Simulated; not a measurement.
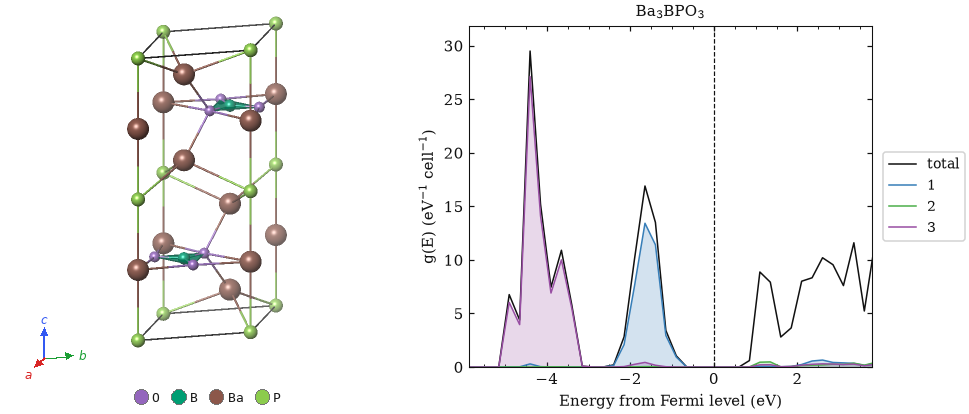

Density of states, beside the structure. Energies are counted from the Fermi level. The partial curves are projected on Löwdin-orthogonalised atomic shells; they sum to less than the total at higher energies, where shells without a projector contribute.

Structure: Ba₃BPO₃, space group P6_3/mmc, 16 atoms in the cell, a database entry, rescaled.

Method: DFT with r2SCAN, PAW plane waves, no spin polarisation, 6×6×2 k mesh, 500 eV cutoff, Fermi-Dirac smearing of 0.1 eV.

> The numbered curves are projections. Which is which? The candidates: B, O, P.

1 is P; 2 is B; 3 is O.

> Metal or insulator, going by the density of states?

There is a gap; over the k points computed it is 1.65 eV.

Timing: the run behind this (16 atoms in its input) took 64 s on one thread (processor not recorded). The program was a development build.
